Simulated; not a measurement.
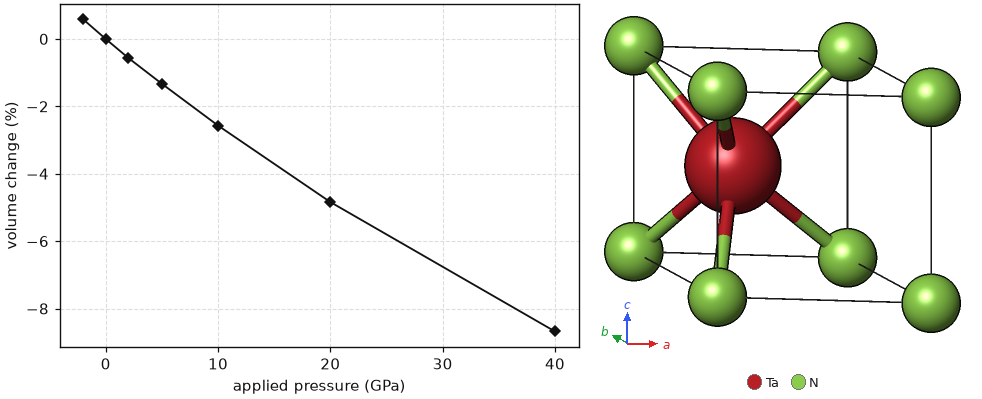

The figure shows the volume change against applied pressure for TaN, space group P-6m2 (No. 187). The conventional cell is drawn beside the plot.

The given structure:
```xyz
2
Lattice="2.9240 0.0000 0.0000 -1.4620 2.5322 0.0000 0.0000 0.0000 2.8707" Properties=species:S:1:pos:R:3 pbc="T T T"
Ta    0.0000    1.6881    1.4353
N     0.0000    0.0000    0.0000
```

How it was computed, with an electronic-structure code: volume, enthalpy and cell of a crystal along a series of hydrostatic pressures at zero temperature, keeping its symmetry; changes are against the given cell; the k mesh follows the cell and the gap; plane waves with PAW datasets, Γ-centred k mesh. Level: PBEsol, no spin polarisation.

```tsv
setting	value
wave cutoff	420 eV
occupations	Gaussian
k mesh at zero pressure	18×18×14
smearing width at zero pressure	0.1 eV
```

How does the volume change vary with applied pressure?

It falls from 0.58 % at applied pressure −2 GPa to −8.68 % at 40 GPa.

Is there a gap?

No, the levels on the k mesh show a metal at every point.

Run times: 7 timed runs behind this (inputs of 2 atoms) took 29 s to 2.6 min of wall time each (median 30 s), on one thread of Arm Neoverse V2 or Intel Xeon at 2.5 GHz (Skylake/Cascade Lake). For example: PBEsol cell relaxation, 2.6 min. The hosts were shared, so the times are rough. The program was a development build.
